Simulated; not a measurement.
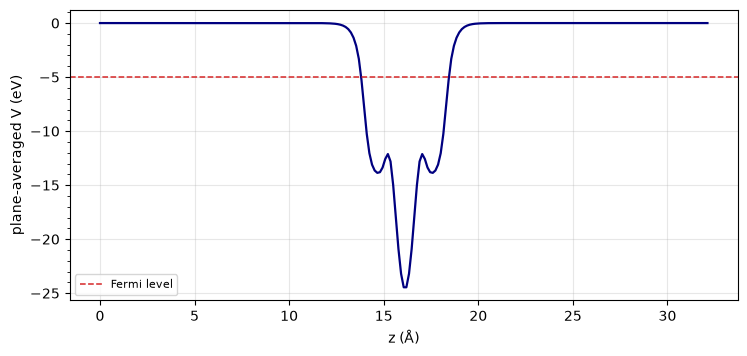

*MoS₂ (slab). Plane average of the electrostatic potential (local pseudopotential plus Hartree) felt by an electron across the slab.*

Computed without spin polarisation.

Method: DFT PBE+D3(BJ), scalar-relativistic, plane waves, PAW.

How far above the Fermi level of the calculation is the vacuum level?

5.0 eV. The slab has a gap, so where the Fermi level lies in it, or at its edge, is a convention, and this isn't a work function in the metallic sense.

How thick is the slab, and how wide the vacuum?

The outermost nuclei are 3.1 Å apart, in 3 atomic planes; the rest of the cell's height, 29.1 Å, is vacuum.

The PBE+D3(BJ) cell relaxation behind this (3 atoms in its input) needed 54 s (wall time) on one thread of Arm Neoverse V2, with a peak memory of 0.46 GiB. The host was shared, so the time is rough. The program was a development build.
